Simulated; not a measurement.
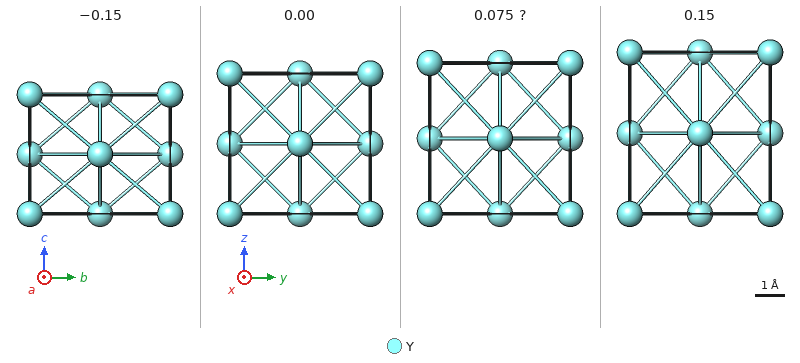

Energy scan for crystalline Y (Fm-3m), in which the cell is strained along z alone, with the atoms kept at their fractional coordinates. x, y and z are the Cartesian axes of the input. A ball-and-stick model of the conventional cell (4 times the calculation's cell), seen along the a axis. Lengths and directions refer to the drawn axes.

All numbers below come from an electronic-structure code, DFT PBEsol, scalar-relativistic, plane waves, PAW. (plane-wave cutoff 420 eV; k-point mesh 16 × 16 × 16; occupations gaussian; smearing width 0.15 eV; no spin polarisation). Energies (free energies at the smearing named) are counted from the cell as listed in its source, which wasn't relaxed.

```csv
strain,ΔE (meV/atom)
−0.1500,163.7
−0.1125,89.2
−0.0750,39.0
−0.0375,10.1
0.0000,0.0
0.0375,6.7
0.0750,?
0.1125,64.0
0.1312,86.1
0.1500,111.2
```

Q: One row is withheld. What is its energy?

A: A straight line between the two neighbours gives 35.3 meV/atom. A cubic through the four nearest rows (0.0000, 0.0375, 0.1125, 0.1312) gives, with Lagrange weights, (−0.1428)(0.0) + (0.5998)(6.7) + (1.0018)(64.0) + (−0.4588)(86.1) = 28.6 meV/atom. The calculation gives 28.6 meV/atom, so the cubic is right to the digits shown and the straight line 6.7 meV/atom too high, as the curve bends upwards here.

The whole profile:

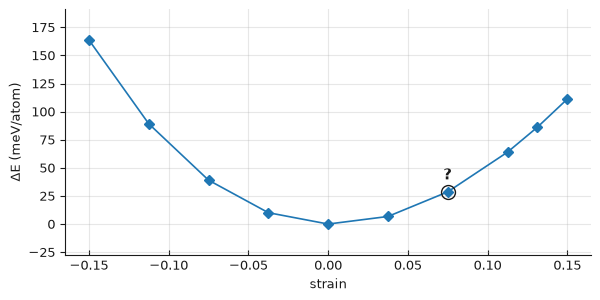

Time and hardware: 10 of the runs behind this (PBEsol single point) needed 2.4 to 7.8 s of wall time each (median 5.9 s), on one thread of Arm Neoverse V1. Launch command: `dft run input.yaml --threads 1 --pin off --max-ram 2560MiB --backend cpu --events-out ev --progress --plain --runs-dir out`. The hosts were shared with other jobs. The program was a development build.
